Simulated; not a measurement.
WN₂

The calculation's input:

```
crystal:
  lattice:
    - [1.5029697064, 0.8677399646, 4.7366235084]
    - [-1.5029697064, 0.8677399646, 4.7366235084]
    - [0.0, -1.7354799291, 4.7366235084]
  atoms:
    - { symbol: W, position: [0.0, 0.0, 0.0] }
    - { symbol: "N", position: [0.2601088932, 0.2601088932, 0.2601088932] }
    - { symbol: "N", position: [0.7398911068, 0.7398911068, 0.7398911068] }
basis:
  ecutwfc: 420
kpoints:
  mp_grid: { grid: [15, 15, 15] }
  band_path:
    path:
      - [[0.0, 0.0, 0.0], [0.5, 0.5, 0.5], [0.81095899, 0.18904101, 0.5]]
      - [[0.5, -0.18904101, 0.18904101], [0.5, 0.0, 0.0], [0.0, 0.0, 0.0], [0.3445205, -0.3445205, 0.0]]
      - [[0.6554795, 0.0, 0.3445205], [0.5, 0.0, 0.5], [0.0, 0.0, 0.0]]
    npoints: 14
hamiltonian:
  xc: pbe
  dispersion: d3bj
scf:
  occupations: { method: gaussian, width: 0.01 }
  n_extra_bands: 7
output:
  forces: true
  stress: true
  eigenvalues: true
  populations: true
  dos: { projected: true, de: 0.02, nscf_kmesh: { grid: [23, 23, 23] } }
  bader: true
  write_density: true
  write_potential: true
  elf: true
  volumetric_format: npy
```

Command:

```sh
dft run input.yaml --threads 1 --pin off --max-ram 2560MiB --backend cpu --events-out ev --progress --plain --runs-dir out
```

Below, planes, directions and counts refer to the conventional cell (a = 3.01 Å, b = 3.01 Å, c = 14.21 Å, α = 90.00°, β = 90.00°, γ = 120.00°).

Space group R-3m.

All numbers below come from DFT PBE+D3(BJ), scalar-relativistic, plane waves, PAW.

The density is the valence pseudo-density of a PAW calculation; it isn't the true density close to the nuclei.

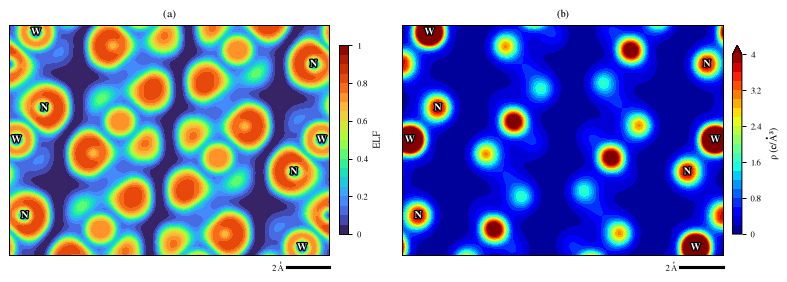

Figure 1. (a) ELF; (b) valence electron density on the (111) plane of the conventional cell.

Question: What do the fields say about this system?

Answer: The plane passes through W and N nuclei. Atoms just off the plane (W, 0.5 Å away and N, 0.4 Å away) can leave unmarked features too. W–N (2.02 Å): the density is about 0.93 e/Å³ at the midpoint; the ELF peaks at about 0.80 in the valence shell of N, 0.6 Å from its nucleus, and drops to about 0.25 between the two atoms. Between the atoms the lowest density in this plane is 0.01 e/Å³. The features right at W lie inside the PAW spheres, where the map follows smoothed inner orbitals and isn't to be read closely.

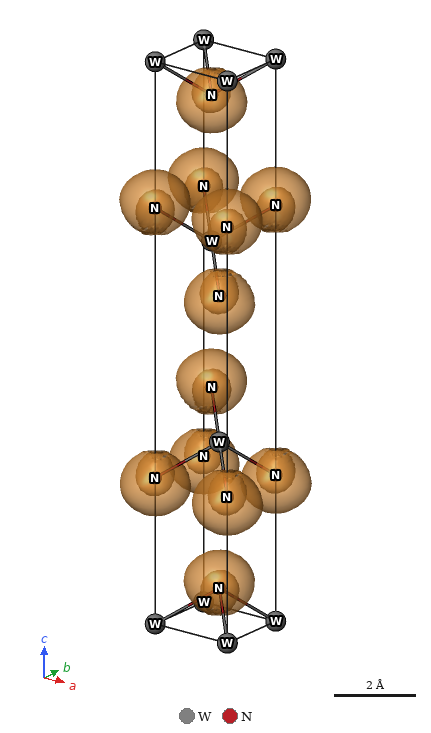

Figure 2. Isosurface of the electron localisation function at 0.75 (orange), seen slightly off an axis. Core shells and regions of very low density are left out. Sticks mark near contacts.

Question: Where are the electrons localised?

Answer: The ELF exceeds this value in six regions wrapped around N (the valence shell of each), counted in one cell of 9 atoms. Any copies at cell faces, edges or corners count once.

Question: What Bader charges does the calculation give?

Answer: Electrons move from W towards N. Bader charges: W +2.51 and N −1.25 e.

Timing: a run of the PBE+D3(BJ) single point behind this (3 atoms in its input) took 47 s on one thread of Intel Xeon 6975P-C (Granite Rapids). The host was shared, so the time is rough. The program was a development build.
